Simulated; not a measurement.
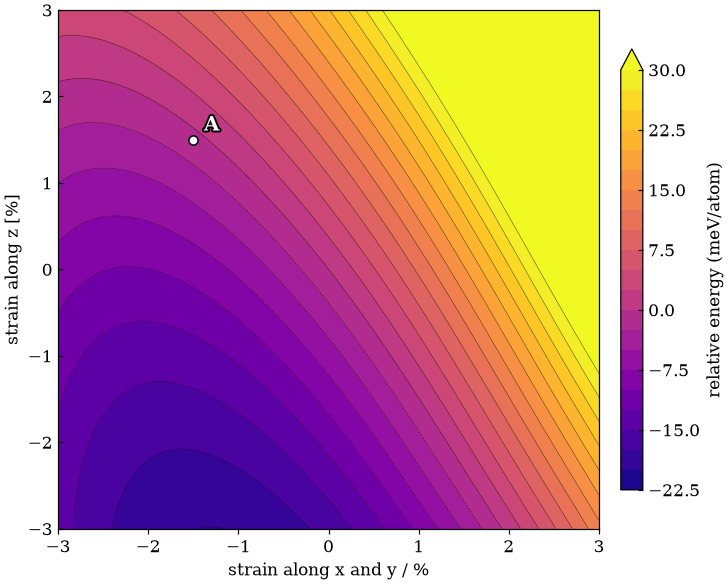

Sn (I4/mmm, No. 139; 1 atom in the cell). The cell is strained homogeneously, by one strain along x and y and another along z, with fractional coordinates fixed (x along [1 0 0], z along [0 0 1] of the conventional cell). Coordinates scanned: (1) strain along x and y; (2) strain along z. Grid: 5 × 5 points. Points are written as (first, second). All energies are given in meV/atom relative to the unstrained cell. The reference cell is the one listed in the database, not relaxed at this level. All numbers below come from DFT r2SCAN, scalar-relativistic, plane waves, PAW. Settings: cutoff 500 eV, k-mesh 20×20×20, gaussian smearing 0.15 eV, no spin polarisation.

The picture shows filled contours, one colour for all values above the top of the scale, the point A. Between grid points the surface is interpolated.

> Is A at rest? If not, where is it pushed?

A, at (−1.5 %, 1.5 %), is not a stationary point. The computed force is 4.7 meV/atom for each 1 % towards smaller values of strain along x and y and 5.9 meV/atom for each 1 % towards smaller values of strain along z.
